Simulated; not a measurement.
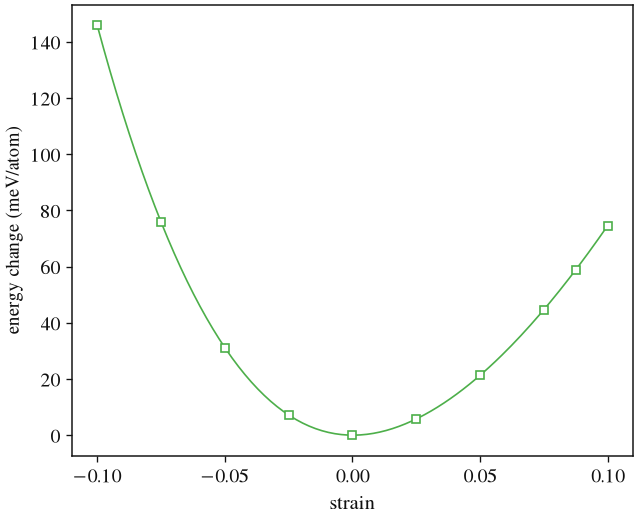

The figure shows the energy change against strain.

Calculation: homogeneous strain of a crystal along one Voigt pattern with engineering shear, fractional coordinates fixed, by plane-wave density functional theory with PAW datasets, free energies less that of the undisturbed cell, pressure positive in compression; scalar-relativistic. Level: PBE, no spin polarisation.

### For which of these solids was it computed?
A. AlP, F-43m (No. 216), 20.9 Å³/atom, strain pattern [0, 0, 0, 0, 0, 1]
B. Ir, P6_3/mmc (No. 194), 14.6 Å³/atom, strain pattern [0, 0, 0, 0, 0, 1]
C. AlCo, Pm-3m (No. 221), 11.6 Å³/atom, strain pattern [1, 0, 0, 0, 0, 0]

C, AlCo: energy change from 0 meV/atom to 146 meV/atom. The others give: AlP, energy change from 0.00 meV/atom to 55.15 meV/atom; Ir, energy change from 0 meV/atom to 200 meV/atom.

For AlCo, limits of the calculation: no spin polarisation, a magnetic state may lie lower.

For Ir, limits of the calculation: narrow smearing for a metal; reference crystal is not relaxed.

Time and hardware: 28 of the runs behind this (PBE single point; inputs of 2 atoms) took 1.4 to 30 s of wall time each (median 16 s), on one thread of Arm Neoverse V1 or Arm Neoverse V2. The hosts were shared, and the program was a development build.
